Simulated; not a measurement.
System: Sn3Se.

Input

```
crystal:
  lattice:
    - [0.0, 3.733138, 3.733138]
    - [3.733138, 0.0, 3.733138]
    - [3.733138, 3.733138, 0.0]
  atoms:
    - { symbol: Sn, position: [0.25, 0.25, 0.25] }
    - { symbol: Sn, position: [0.75, 0.75, 0.75] }
    - { symbol: Sn, position: [0.5, 0.5, 0.5] }
    - { symbol: Se, position: [0.0, 0.0, 0.0] }
basis:
  ecutwfc: 420
kpoints:
  mp_grid: { grid: [10, 10, 10] }
hamiltonian:
  xc: pbesol
scf:
  occupations: { method: gaussian, width: 0.1 }
output:
  forces: true
  stress: true
  eigenvalues: true
  write_density: true
  write_potential: true
  elf: true
  volumetric_format: npy
relax:
  adjacent_minimum: "off"
  f_tol: 0.005
  max_steps: 80
  cell: { stress_tol: 0.05 }
```

Command:

```sh
dft run input.yaml --threads 1 --pin off --max-ram 2560MiB --backend cpu --events-out ev --progress --plain --runs-dir out
```

Below, planes, directions and counts refer to the conventional cell (a = 7.32 Å, b = 7.32 Å, c = 7.32 Å, α = 90.00°, β = 90.00°, γ = 90.00°).

The fields are those of the run's last geometry, not of the input's.

Space group Fm-3m; a cell that goes back to a database of computed crystals (as listed there, or changed since), not necessarily the ambient phase.

Method: DFT PBEsol, scalar-relativistic, plane waves, PAW.

Predict the valence pseudo-density and electron localisation function between the atoms.

Answer. Sn–Se (3.17 Å): ρ at the midpoint is about 0.17 e/Å³; the ELF is about 0.30 at the midpoint.

Does the calculation give a band gap?

Answer. It is gapless in this calculation (a metal or semimetal).

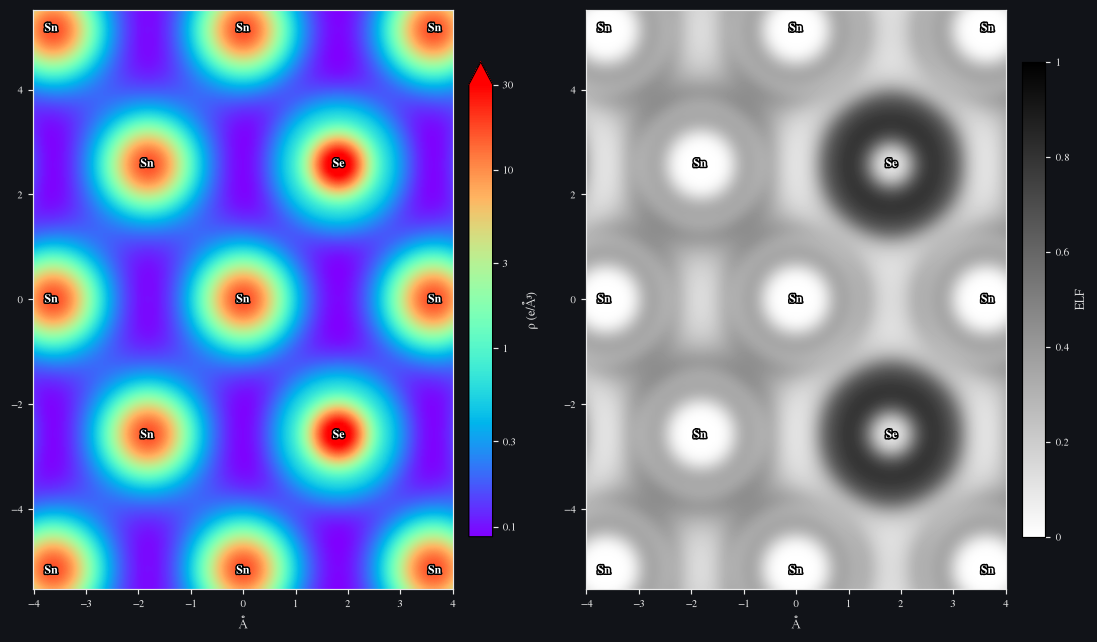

Computed valence pseudo-density and electron localisation function on the (101) plane of the conventional cell, in this order. 

The PBEsol cell relaxation behind this (4 atoms in its input) took 25 s of wall time on one thread of Intel Xeon 6975P-C (Granite Rapids), with a peak memory of 0.52 GiB. The host was shared with other jobs. The program was a development build.
